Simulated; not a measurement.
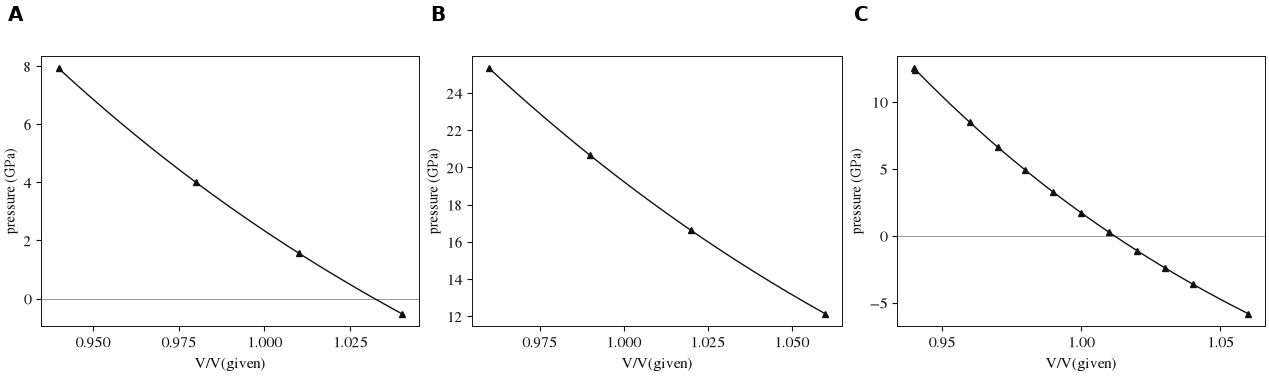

Each panel shows the pressure against V/V(given) for one of these solids: Cu, Fm-3m (No. 225), 11.8 Å³/atom; Sb, I4/mmm (No. 139), 22.5 Å³/atom; ZnS, P6_3mc (No. 186), 19.6 Å³/atom.

Computed with an electronic-structure code: periodic Kohn-Sham DFT of a crystal at fixed atoms, scaled to the stated factor times the given cell; pressure positive in compression. Level: PBE.

Which panel belongs to which solid?

A is ZnS (pressure from −0.523 GPa to 7.926 GPa); B is Sb (pressure from 12.1 GPa to 25.3 GPa); C is Cu (pressure from −5.8 GPa to 12.5 GPa).

For Sb, limits of the calculation: field gradient without spin-orbit coupling on heavy atoms; no gap: field gradients move with the k mesh; no spin-orbit coupling on heavy atoms; the volumes run don't bracket the minimum of the energy, so any equilibrium value is extrapolated; the atomic fractions, and in a volume scan the shape, are frozen while scaling, which makes layered, chain and framework solids too stiff.

For ZnS, limits of the calculation: the atomic fractions, and in a volume scan the shape, are frozen while scaling, which makes layered, chain and framework solids too stiff.

Cost: 20 timed runs behind this took 2.6 to 13 s of wall time each (median 4.2 s), on one thread of various Arm Neoverse and Intel Xeon processors. Launch command of the longest: `dft run input.yaml --threads 1 --pin off --max-ram 2048MiB --backend cpu --events-out ev --progress --plain --runs-dir out`. The hosts were shared, so the times are rough. The program was a development build.
